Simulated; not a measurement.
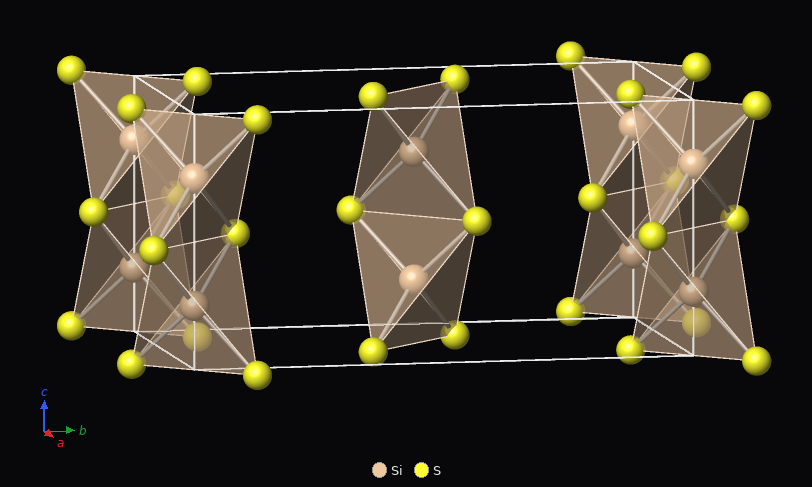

The crystal in a polyhedral representation, seen slightly off an axis. One conventional unit cell is framed, with atoms on its boundary repeated. Some neighbours outside the box are added. Cell: a = 6.29 Å, b = 11.07 Å, c = 5.59 Å, α = 90.00°, β = 90.00°, γ = 90.00°.

The initial geometry was a structure as deposited in the Crystallography Open Database. Earlier steps of the study, as a rule a relaxation of our own, may have changed the cell and positions, so they can lie some per cent off the listed ones. It went into a calculation with the program.

Question: Caption:

Answer: The solid is SiS2. Its lattice is body-centred orthorhombic, its space group Ibam (No. 72). Cell content 4 Si, 8 S; Z = 4. The polyhedra are SiS4 tetrahedra; they share edges. Si is coordinated by four S in a distorted tetrahedral arrangement at about 2.1 Å. About every S there are two Si in a bent arrangement at about 2.1 Å. The bonds build SiS2 chains along [001].

All computed values are from DFT PBE, scalar-relativistic, plane waves, PAW. Settings: 420 eV cutoff, k-points about 0.19 Å⁻¹ apart, Gaussian smearing of 0.05 eV, no spin polarisation.

Question: How large a gap does the method give, if there is one?

Answer: An insulator at this level, with a gap of 3.07 eV, indirect.

Question: State the Bader charges by element.

Answer: Si +2.55 e; S -1.28 e.

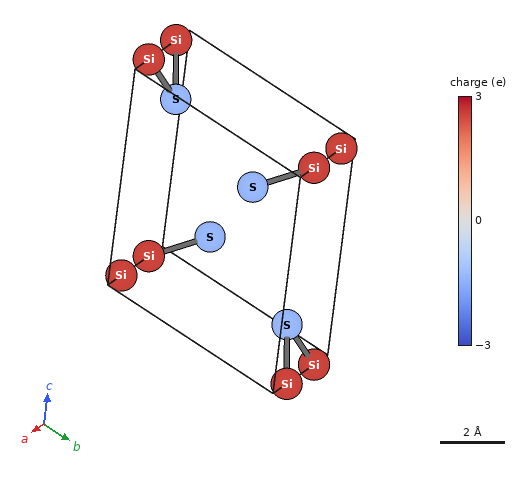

The atoms coloured by those charges. The run's cell of 6 atoms is drawn in a reduced setting, so axes and origin can differ from the first picture.

Question: Does the calculation find this structure at rest?

Answer: Yes. The largest force is 0.01 eV/Å. The pressure is 0.0 GPa, close to zero.

The PBE single point behind this (6 atoms in its input) needed 48 s of wall time on 4 threads of AMD EPYC 7R43 (Zen 3), with a peak memory of 1.3 GiB. Launch command: `dft run input.yaml --threads 4 --pin off --max-ram 7168MiB --backend cpu --events-out ev --progress --plain --runs-dir out`. The host was shared, and the program was a development build.
